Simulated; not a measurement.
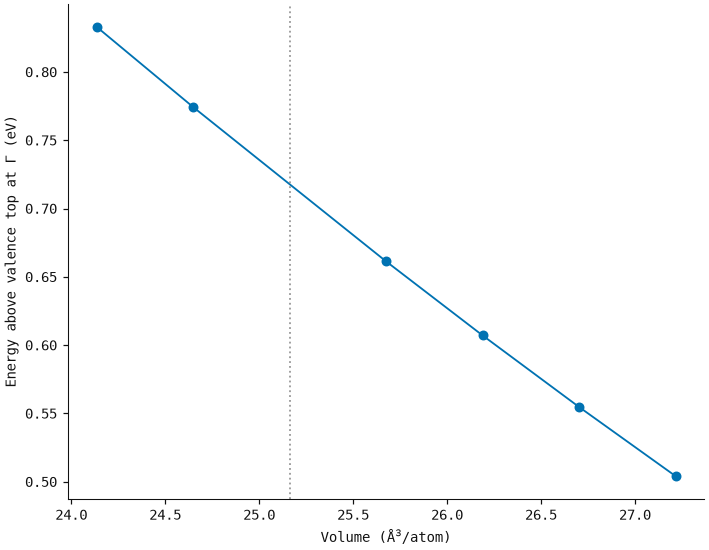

Lowest conduction level at Γ, counted from the valence-band top at Γ. One run is left out (dotted line).

System: ZnCdSe₂, space group P-4m2 (No. 115), 4 atoms in the cell. The cell is scaled at fixed shape and fractional positions. At 25.68 Å³/atom, a = 4.150 Å, c = 5.962 Å (tetragonal axes). Method: PBEsol, built-in PAW, no spin polarisation, no spin-orbit coupling, 7×7×5 k mesh, 420 eV cutoff, Fermi-Dirac smearing of 0.05 eV.

| volume | Γ (eV) | pressure (GPa) |
| --- | --- | --- |
| 24.14 Å³/atom | 0.83 | 2.5 |
| 24.65 Å³/atom | 0.77 | 1.1 |
| 25.68 Å³/atom | 0.66 | −1.3 |
| 26.19 Å³/atom | 0.61 | −2.3 |
| 26.70 Å³/atom | 0.55 | −3.1 |
| 27.22 Å³/atom | 0.50 | −3.9 |

Question: What does the missing run, at 25.16 Å³/atom, give?

Answer: A fit through the other points against the logarithm of the volume gives 0.72 eV at Γ (a straight line). The run itself gives 0.72 eV, within 0.01 eV of the estimate.

Spin-orbit coupling is left out, which matters for Se. The PAW data sets were made with another functional. LDA, GGA and most meta-GGA functionals understate gaps. The cell comes from a database of computed structures, and whether it is the stable form of this composition wasn't checked. A mesh with an odd division misses points of the zone boundary, where a smaller gap can lie.

Time and hardware: 7 timed runs behind this (PBEsol single point; inputs of 4 atoms) took 6.3 to 8.5 s of wall time each (median 6.6 s), on one thread of Intel Xeon at 2.3 GHz. Launch command: `dft run input.yaml --threads 1 --pin off --max-ram 3584MiB --backend cpu --events-out ev --progress --plain --runs-dir out`. The hosts were shared, and the program was a development build.
